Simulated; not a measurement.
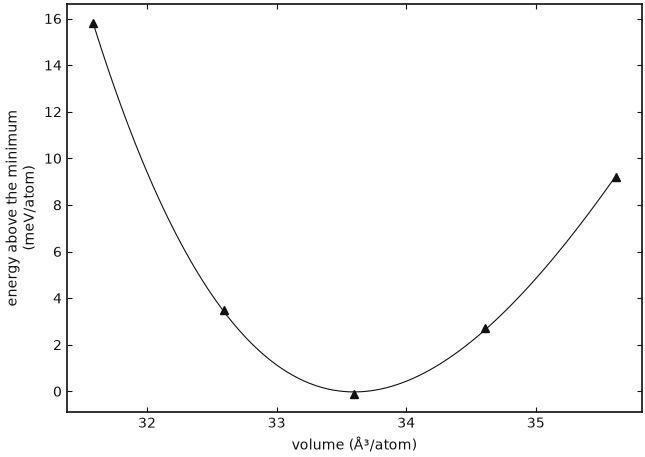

The picture above shows the energy above the minimum against volume.

Computed with an electronic-structure code: third-order Birch-Murnaghan fit to density functional energies at scaled volumes of the given relaxed cell, shape and atoms relaxed at each volume (as far as symmetry leaves them free); energies count from the fitted minimum; plane waves with PAW datasets, Γ-centred k mesh. Level: PBEsol, no spin polarisation.

Q: For which of these solids was it computed?
A. Bi₂Te₃, R-3m (No. 166)
B. CsSnI₃, Pm-3m (No. 221)
C. Ti₃Sn, P6_3/mmc (No. 194)

A: A, Bi₂Te₃: energy above the minimum from −0.1 meV/atom to 15.8 meV/atom, V0 33.6 Å³/atom, B0 32.2 GPa. The others give: CsSnI₃, energy above the minimum from 0.0 meV/atom to 10.7 meV/atom, V0 46.21 Å³/atom, B0 17.9 GPa; Ti₃Sn, energy above the minimum from 0.0 meV/atom to 121.9 meV/atom, V0 17.35 Å³/atom, B0 126 GPa.

For Bi₂Te₃, limits of the calculation: a crossing between the sampled k points may be missed; pressure derivative unusual.

For CsSnI₃, limits of the calculation: a crossing between the sampled k points may be missed; the gap is small or closes, and spin-orbit coupling could change it; narrow smearing for a metal.

Time and hardware: 17 of the runs behind this (inputs of 5 to 8 atoms) took 5.8 s to 5.8 min of wall time each (median 12 s), on 1 to 2 threads of various AMD EPYC, Arm Neoverse and Intel Xeon processors. The hosts were shared, and the program was a development build.
